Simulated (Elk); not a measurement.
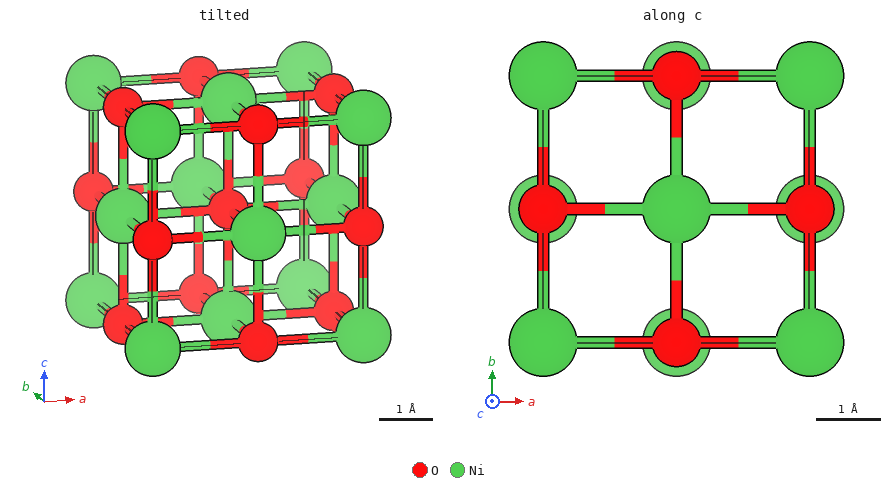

The crystal in a ball-and-stick representation, seen slightly off an axis and along the c axis. The drawn cell (a repeat of the simulation cell) is drawn as a box. Cell: a = 4.183 Å, b = 4.183 Å, c = 4.266 Å, α = 90.00°, β = 90.00°, γ = 90.00°.

- The solid is NiO.
- Strictly the space group is I4/mmm (No. 139, within 0.01 Å). It is a distorted form of a face-centred cubic structure, space group Fm-3m (No. 225) within 0.25 Å: rock salt (NaCl type).
- Cell content 4 Ni, 4 O; Z = 4.
- Around each O lie six Ni in an octahedral arrangement at about 2.1 Å. The neighbours of Ni are six O in an octahedral arrangement at about 2.1 Å.
- The bonds build a three-dimensional framework.

Its origin is a structure as deposited in the Crystallography Open Database. The cell was then strained or its atoms displaced on purpose. Elk was used for an electronic-structure calculation on it.

Timing: the Elk run behind this (2 atoms in its input) took 8.7 min of wall time on one thread of Arm Neoverse N1. The command was `OMP_NUM_THREADS=1 elk`. The host was shared with other jobs, which can slow a run.
